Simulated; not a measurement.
## Run report: Al$_{16}$NO$_{23}$, single-point calculation (part 1 of 3)

The run: single-point calculation of Al$_{16}$NO$_{23}$ (defect cell, 40 atoms in the cell). Method and program: DFT PBE, scalar-relativistic, plane waves, PAW, spin-polarised.

The structure derives from a Materials Project entry. Figures and captions count atoms from 1; the log counts them from 0 in places.

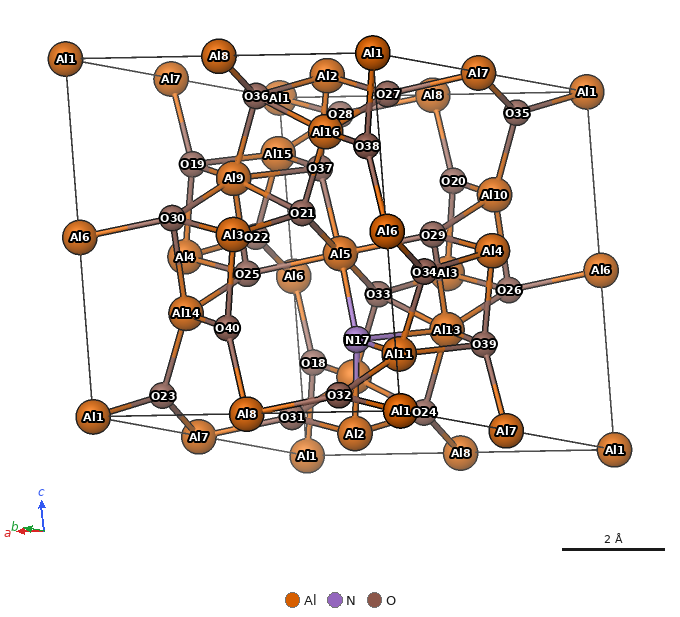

The structure (ball-and-stick view of the cell of the calculation, seen at an oblique angle; atoms are numbered from 1 in the order of the input). Near neighbours in the crystal (not all of them lie inside the picture): Al has 6 O at 1.81 to 2.04 Å; Al has 1 N at 1.85 to 2.14 Å and 5 O at 1.81 to 2.09 Å; N has 4 Al at 1.85 to 2.14 Å; O has 4 Al at 1.81 to 2.09 Å.

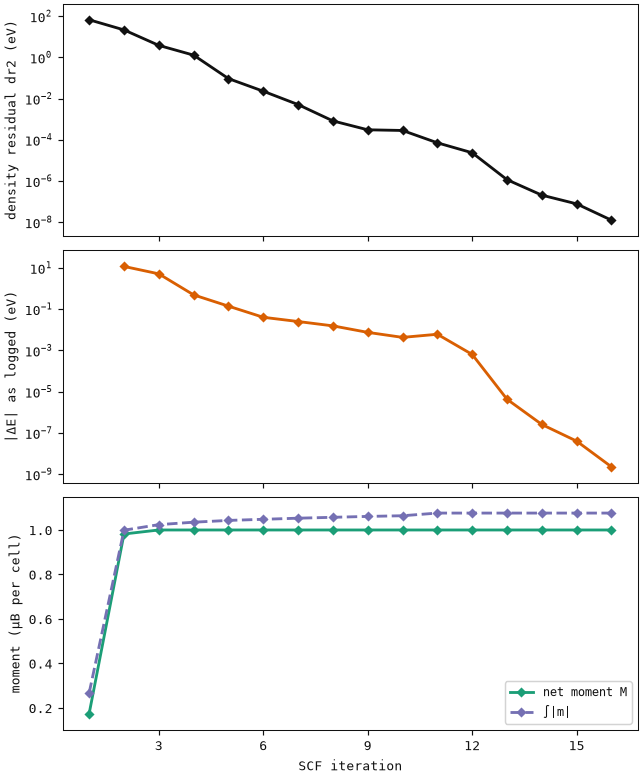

Convergence of the self-consistent field: density residual dr2, size of the energy change and magnetic moment against the SCF iteration. The residual falls at every step. The net moment goes from 0.2 to 1.0 μB per cell.

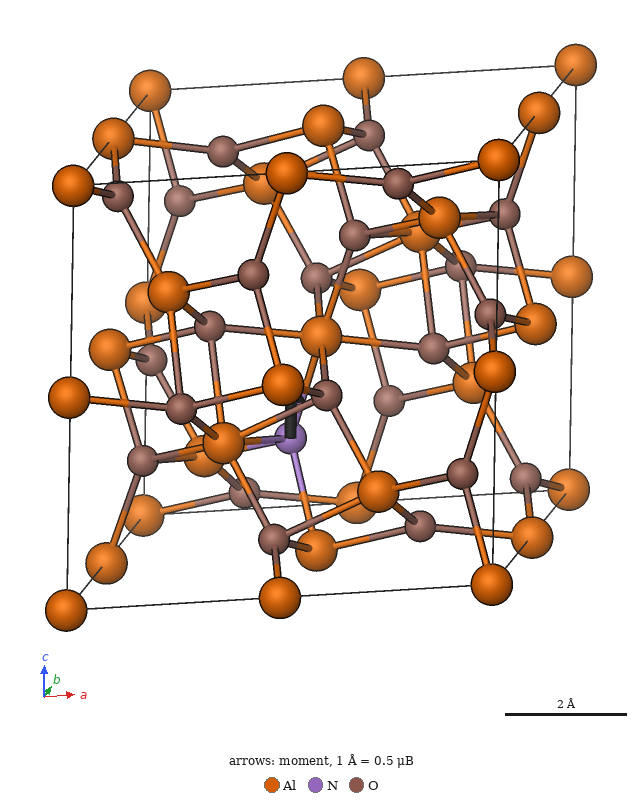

Magnetic moments of the sites as black arrows (ball-and-stick view of the cell of the calculation, seen slightly off an axis); small moments hardly show. The run is collinear, so the axis drawn is arbitrary. Site moments: N17 (0.51 μB); O39 (0.09 μB). They are counted near the atoms and needn't add up to the moment of the cell. Atoms are counted from 1 in the order of the input.

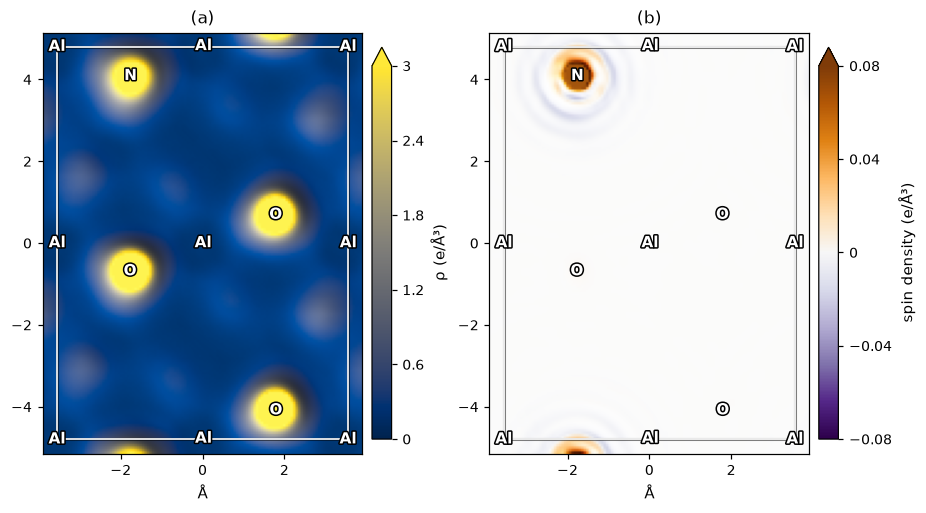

(a) valence pseudo-density; (b) spin density (up minus down) on the (110) plane of the calculation cell. Al–O (1.91 Å): the density is about 0.58 e/Å³ at the midpoint. Al–N (1.93 Å): ρ is about 0.67 e/Å³ halfway. Al–O (1.91 Å): ρ at the midpoint is about 0.58 e/Å³. Away from the nuclei the density in this plane falls to 0.04 e/Å³ at its lowest. The largest spin moments sit on N: +0.5 μB in one cell of 40 atoms: a single local moment. The cell of the calculation (40 atoms) carries 1.0 μB net. The fields are those of the smooth PAW valence density.

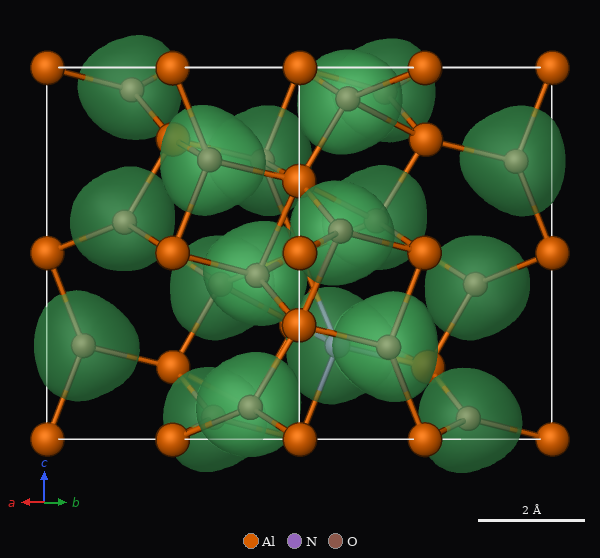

Isosurface of the valence electron density at 0.4 e/Å³ (green), seen along [110]. Sticks mark near contacts. The outline is the calculation cell. At this value the density breaks into separate islands; it holds about 75 % of the electrons treated as valence. On the grid the lowest density along these lines, outside the cores, is 0.59 e/Å³ (Al–O, 1.81 Å), 0.63 e/Å³ (Al–N, 1.85 Å), 0.49 e/Å³ (Al–O, 1.88 Å) and 0.55 e/Å³ (Al–N, 1.93 Å).

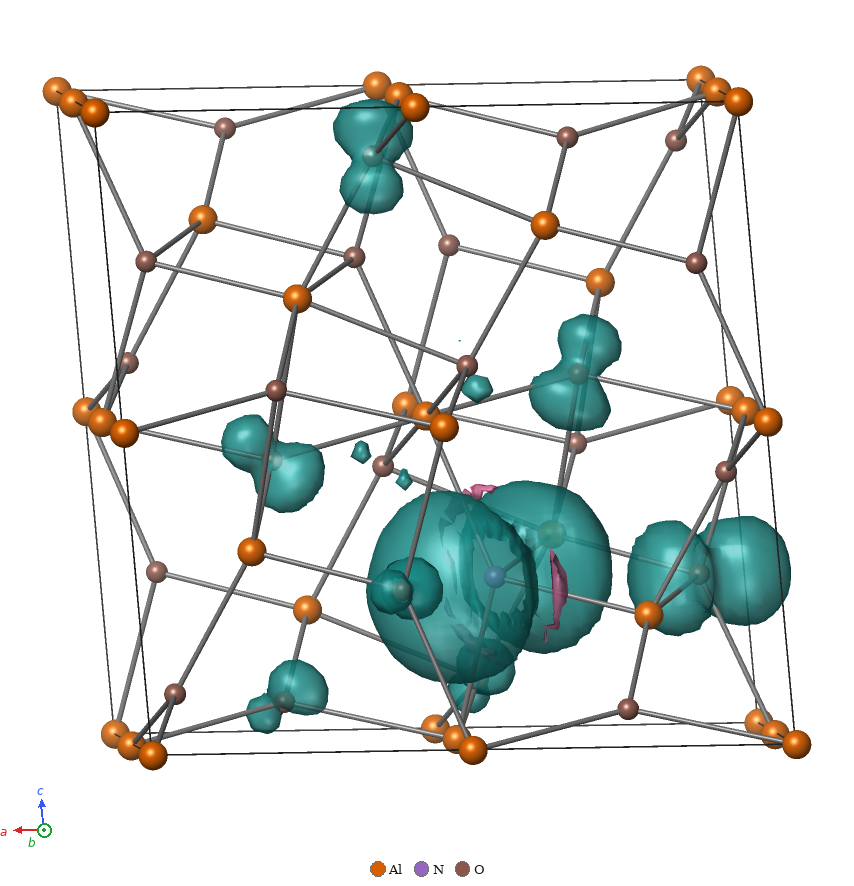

Isosurfaces of the spin density at +0.015 (teal) and −0.015 e/Å³ (pink), seen at an oblique angle. Sticks mark near contacts. The outline is the calculation cell. The largest spin moments sit on N: +0.5 μB in one cell of 40 atoms: a single local moment. The cell of the calculation (40 atoms) carries 1.0 μB net.

The input and output of the run follow.

**The input**
```yaml
crystal:
  lattice:
    - [-4.7976, -2.769896, 4.462709]
    - [4.7976, -2.769896, 4.462709]
    - [0.0, 5.539791, 4.462709]
  atoms:
    - { symbol: Al, position: [-0.0017358518, 0.0016918172, -0.0008078791] }
    - { symbol: Al, position: [0.4962200316, 0.4992958522, -0.0010296179], spin: 0.2 }
    - { symbol: Al, position: [0.5002298648, -0.0030324563, 0.5008460255] }
    - { symbol: Al, position: [0.0023699708, 0.5014500484, 0.500957655] }
    - { symbol: Al, position: [0.4990758639, 0.4984002408, 0.50209201], spin: 0.2 }
    - { symbol: Al, position: [-0.0026983719, 0.0006003404, 0.5007472092] }
    - { symbol: Al, position: [0.002529709, 0.5019144403, -0.0021156689] }
    - { symbol: Al, position: [0.5008621126, -0.0009485556, -0.0012066437] }
    - { symbol: Al, position: [0.6931411665, 0.693391274, 0.6943861433] }
    - { symbol: Al, position: [0.1932625429, 0.1920681289, 0.6943627853] }
    - { symbol: Al, position: [0.1929378805, 0.7034972529, 0.1940828022], spin: 0.2 }
    - { symbol: Al, position: [0.6935974482, 0.1950182852, 0.1936519865] }
    - { symbol: Al, position: [0.30935675, 0.2976758412, 0.30810584], spin: 0.2 }
    - { symbol: Al, position: [0.8053427526, 0.8051522824, 0.3066861838] }
    - { symbol: Al, position: [0.80691551, 0.3073684132, 0.8065693889] }
    - { symbol: Al, position: [0.3047470823, 0.8071288618, 0.8058149553] }
    - { symbol: "N", position: [0.4183294795, 0.5699309916, 0.252642047], spin: 0.51 }
    - { symbol: O, position: [0.9143891337, 0.0604021835, 0.2519384294] }
    - { symbol: O, position: [0.9150293923, 0.5602229192, 0.7516103409] }
    - { symbol: O, position: [0.4151168265, 0.0591952944, 0.751498588] }
    - { symbol: O, position: [0.4421509102, 0.7475522861, 0.5875282745] }
    - { symbol: O, position: [0.9405341703, 0.2489445342, 0.5838863049] }
    - { symbol: O, position: [0.9414065916, 0.7484136775, 0.0854354029] }
    - { symbol: O, position: [0.4411321177, 0.2457885404, 0.0844580486] }
    - { symbol: O, position: [0.749459391, 0.5828711803, 0.4404924001] }
    - { symbol: O, position: [0.2470554971, 0.080649489, 0.4411664447] }
    - { symbol: O, position: [0.24572666, 0.5857326265, 0.9340336339] }
    - { symbol: O, position: [0.7478597574, 0.0850746573, 0.9399438497] }
    - { symbol: O, position: [0.2521264638, 0.4129005676, 0.5603328205] }
    - { symbol: O, position: [0.7510798199, 0.9148654944, 0.5599319162] }
    - { symbol: O, position: [0.7544204762, 0.4151678949, 0.058980394] }
    - { symbol: O, position: [0.2501781248, 0.9205354025, 0.0559219429] }
    - { symbol: O, position: [0.5589233721, 0.2472566506, 0.4166654678] }
    - { symbol: O, position: [0.0557131816, 0.753885387, 0.4164507953] }
    - { symbol: O, position: [0.0592136394, 0.2529991405, 0.9147382287] }
    - { symbol: O, position: [0.5592682955, 0.7524505077, 0.9157199032] }
    - { symbol: O, position: [0.5847887973, 0.4396747374, 0.7485560598] }
    - { symbol: O, position: [0.0830349353, 0.9417180919, 0.7476575349] }
    - { symbol: O, position: [0.0944594813, 0.4423013035, 0.2472834249], spin: 0.09 }
    - { symbol: O, position: [0.5839870223, 0.9380605117, 0.2474994111] }
magnetization:
  spin_polarized: true
basis:
  ecutwfc: 420
  fft_grid_basis: typed
kpoints:
  mp_grid: { grid: [3, 3, 3] }
hamiltonian:
  xc: pbe
  pseudopotentials: { kind: paw }
scf:
  occupations: { method: gaussian, width: 0.05 }
output:
  forces: true
  stress: false
  eigenvalues: true
  bader: true
  write_density: true
  volumetric_format: npy
  populations: true
```

Run as:
```bash
dft run input.yaml --threads 4 --pin off --max-ram 10240MiB --backend cpu --events-out ev --progress --plain --runs-dir out
```

**What the program printed**
```
Engine: dft, aarch64-unknown-linux-gnu
Pseudopotentials: kind: paw
Pseudopotential: Al, paw, valence charge 3, recommended cutoff 420 eV (normal), Al.paw
Pseudopotential: N, paw, valence charge 5, recommended cutoff 420 eV (normal), N.paw
Pseudopotential: O, paw, valence charge 6, recommended cutoff 420 eV (normal), O.paw
Functional definition: PBE
  parameter kappa = 0.804
  parameter beta = 0.06672455060314922
  exchange = pbe_x(kappa = kappa, mu = beta*pi^2/3)
  correlation = pbe_c(beta = beta)
Crystal: 40 atoms, lattice volume = 355.826 Å³
Basis set: ecut = 420 eV, 6945 PW (Γ), exchange–correlation on 96×96×96 points (8 copies of the dense FFT grid, shifted against one another)
Bands: 137, of which v1, the nominal top of the filled ones, is band 96 counted from 1 (95 counted from 0)
Symmetry: 1 space group operations
Space group: P1 (ITA 1), of the structure as read, at distance tolerance 7.1e-5 Å
Magnetic group: BNS 1.1 (UNI 1), of the structure as read, at distance tolerance 7.1e-5 Å
k-points: 14 of 27 (time reversal used)
Non-local potential: Al, projectors of the file, l = 0: 2, l = 1: 2, l = 2: 1
Non-local potential: N, projectors of the file, l = 0: 2, l = 1: 2, l = 2: 1
Non-local potential: O, projectors of the file, l = 0: 2, l = 1: 2, l = 2: 1
PAW form: soft (Blöchl's): semilocal exchange-correlation on the pseudo side does not see the compensation charge
PAW one-centre angular grid: Al, 110 points (default); XC on 64 Gauss nodes
PAW one-centre angular grid: N, 110 points (default); XC on 64 Gauss nodes
PAW one-centre angular grid: O, 110 points (default); XC on 64 Gauss nodes
Initial density: superposition of atomic densities (chi_scale 0.1, normalization cell, long waves kept (reshape's long-wave potential 0.25 eV rms))
Starting moments: Σ|m| = 1.4 μB on 6 of 40 sites
Initial wavefunctions: pseudopotential atomic-orbital guess
Functional: x = pbe(κ = 0.804, μ = 0.2195149727645171), c = pbe(β = 0.06672455060314922)
```

Time and hardware: the run behind this (40 atoms in its input) took 3.1 min of wall time on 4 threads of Arm Neoverse V2, with a peak memory of 1.8 GiB. The host was shared with other jobs. The program was a development build.
